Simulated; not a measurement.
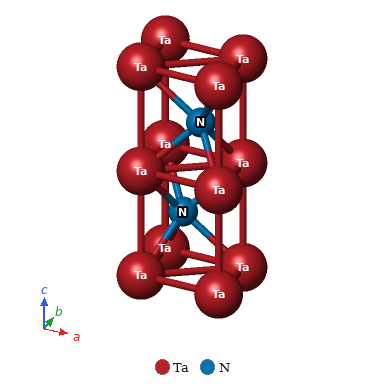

System: a slab cut from TaN (slab content Ta₁₀N₁₀), space group P6_3/mmc (No. 194). The picture shows the bulk cell.

Starting cell:
```
CELL_PARAMETERS angstrom
2.88950 0.00000 0.00000
-1.44470 2.50240 0.00000
0.00000 0.00000 5.86080
ATOMIC_POSITIONS crystal
Ta 0.00000 0.00000 0.00000
Ta 0.00000 0.00000 0.50000
N 0.33333 0.66667 0.25000
N 0.66667 0.33333 0.75000
```

Method: spacing and rumpling of the atomic planes of a slab cut from the relaxed bulk cell along the Miller plane (conventional indices), bottom to top, after all atoms relax, plane waves with PAW datasets, Γ-centred k mesh. Level: PBEsol, no spin polarisation.

- space group in which the indices count: 194
- Miller index h: 1
- Miller index k: 0
- Miller index l: 0
- top plane: N
- bottom plane: Ta
- planes: 15
- surface cell: (1, 1)
- slab thickness as cut: 11.68 Å
- vacuum: 15 Å
- surface area: 16.93 Å²
- surface a: 2.889 Å
- surface b: 5.861 Å
- surface angle: 90 °
- slab atoms: 20
- wave cutoff: 420 eV
- k mesh: 12×6×1
- occupations: Gaussian
- smearing width: 0.1 eV
- boundary: dipole corrected

Describe the result: the spacing change of each pair of planes. The cases: 1–2; 2–3; 3–4; 4–5; 5–6; 6–7; 7–8; 8–9; 9–10; 10–11; 11–12; 12–13; 13–14; 14–15.

The least value, −0.417 Å, is that of 13–14, and the largest, 0.278 Å, that of 12–13. In rising order: 13–14 (−0.417), 1–2 (−0.091), 10–11 (−0.085), 7–8 (−0.042), 5–6 (−0.026), 3–4 (−0.013), 14–15 (−0.013), 9–10 (0.005), 2–3 (0.006), 8–9 (0.027), 6–7 (0.037), 4–5 (0.047), 11–12 (0.050), 12–13 (0.278), in Å. The spacing to next, in Å, is 0.743 for 1–2, 0.840 for 2–3, 0.821 for 3–4, 0.881 for 4–5, 0.809 for 5–6, 0.872 for 6–7, 0.792 for 7–8, 0.861 for 8–9, 0.839 for 9–10, 0.749 for 10–11, 0.884 for 11–12, 1.113 for 12–13, 0.417 for 13–14 and 0.822 for 14–15. The content of the two planes is Ta2 and N for 1–2, N and N for 2–3, N and Ta2 for 3–4, Ta2 and N for 4–5, N and N for 5–6, N and Ta2 for 6–7, Ta2 and N for 7–8, N and N for 8–9, N and Ta2 for 9–10, Ta2 and N for 10–11, N and N for 11–12, N and Ta2 for 12–13, Ta2 and N for 13–14 and N and N for 14–15.

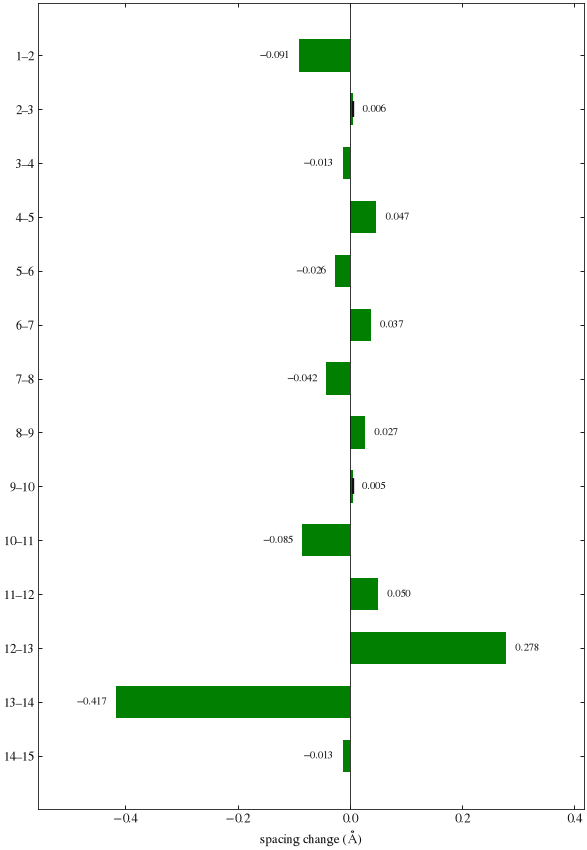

Caveats: k mesh lowers the symmetry; xc potential rough in thin density.

Wall-clock times: PBEsol cell relaxation (4 atoms), 11 s; PBEsol single point (2 runs, 4 to 20 atoms), 4.2 to 40 s each; PBEsol relaxation (20 atoms), 6.7 min. They ran on 2 threads of Intel Xeon 6975P-C (Granite Rapids). Launch command: `dft run input.yaml --threads 2 --pin off --max-ram 5120MiB --backend cpu --events-out ev --progress --plain --runs-dir out`. The times give a sense of scale, and aren't a controlled comparison. The hosts were shared with other jobs. The program was a development build.
